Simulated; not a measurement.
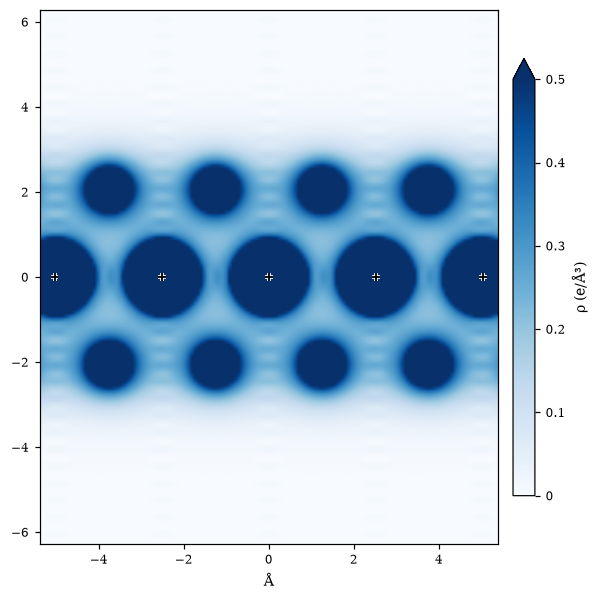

The valence pseudo-density on a plane through atoms (crosses mark nuclei in the plane).

These are results of an electronic-structure code, DFT PBE+D3(BJ), scalar-relativistic, plane waves, PAW, not measurements.

Candidates:
A. Cu (slab), a = 5.04 Å, b = 5.04 Å, c = 24.14 Å, α = 90.00°, β = 90.00°, γ = 120.00°. Computed without spin polarisation.
B. SiGe₁₆H₈ (slab), a = 8.06 Å, b = 8.06 Å, c = 25.63 Å, α = 90.00°, β = 90.00°, γ = 120.00°. 
C. CoGe, a = 4.58 Å, b = 4.58 Å, c = 4.58 Å, α = 90.00°, β = 90.00°, γ = 90.00°. Space group P2₁3; a cell that goes back to a database of computed crystals (as listed there, or changed since), not necessarily the ambient phase; computed without spin polarisation.

> Which system is this?

Candidate A: Cu on the (010) plane of the calculation cell, a cut from vacuum to vacuum, which holds Cu. Cu–Cu (2.52 Å): ρ at the midpoint is about 0.31 e/Å³.

Run times: 3 timed runs behind this (inputs of 8 to 25 atoms) took 22 s to 2.8 min of wall time each, on 2 to 4 threads of Intel Xeon Platinum 8259CL (Skylake/Cascade Lake) or Intel Xeon Platinum 8488C (Sapphire Rapids). The hosts were shared, so the times are rough. The program was a development build.
